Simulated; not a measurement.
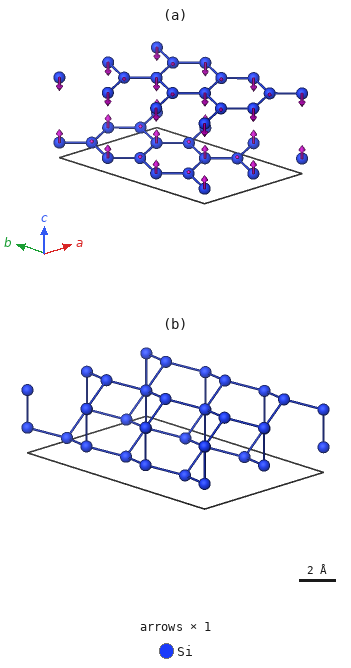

The structure of a crystal of Si (a generated structure, set up in P-3m1) (coarse preliminary run) before (top) and after (bottom) a relaxation, at one scale. The purple arrows give the displacements (the part carried along by the change of the cell is left out), at their true length.

A ball-and-stick model of the 2 × 3 repeat of the cell, outlined in the plane, without the vacuum, seen from a free direction.

Case: C → Si on all its sites, cell and atoms relaxed.

All numbers below come from an electronic-structure code, DFT PBE+D3(BJ), scalar-relativistic, plane waves, PAW. Set-up: plane-wave cutoff 420 eV; k-point mesh 6 × 6 × 1; occupations gaussian; smearing width 0.1 eV; no spin polarisation; cell and atoms relaxed; force threshold 0.05 eV/Å; at most 60 steps.

### Describe what moved and what it gained.

The energy falls by 15.496 eV per cell of the calculation in 11 accepted moves (12 points after the start). The largest force component goes from 0.14 to 0.032 eV/Å. At 1 point the geometry stayed and the basis and grid were re-selected for the new cell (energy shift of 50.2 meV per cell of the calculation at most each time). The largest moves relative to the cell and the layer's centre, 0.91 Å, are those of Si atoms. In the plane the drawn cell goes a 6.256 → 7.633 Å (+22.0 %), b 9.383 → 11.450 Å (+22.0 %). Near-neighbour distances that change, for instance: Si–Si 4.319 → 2.494 Å, Si–Si 1.806 → 2.304 Å. New near contacts form: Si–Si (4.32 → 2.49 Å). Among the angles between lasting bonds that change: Si–Si–Si 120.0° → 111.8°. The space group stays P-3m1 (No. 164).

Cost: the PBE+D3(BJ) cell relaxation behind this (4 atoms in its input) took 30 s of wall time on one thread of Arm Neoverse V2, with a peak memory of 0.44 GiB. Command: `dft run input.yaml --threads 1 --pin off --max-ram 2560MiB --backend cpu --events-out ev --progress --plain --runs-dir out`. The host was shared, so the time is rough. The program was a development build.
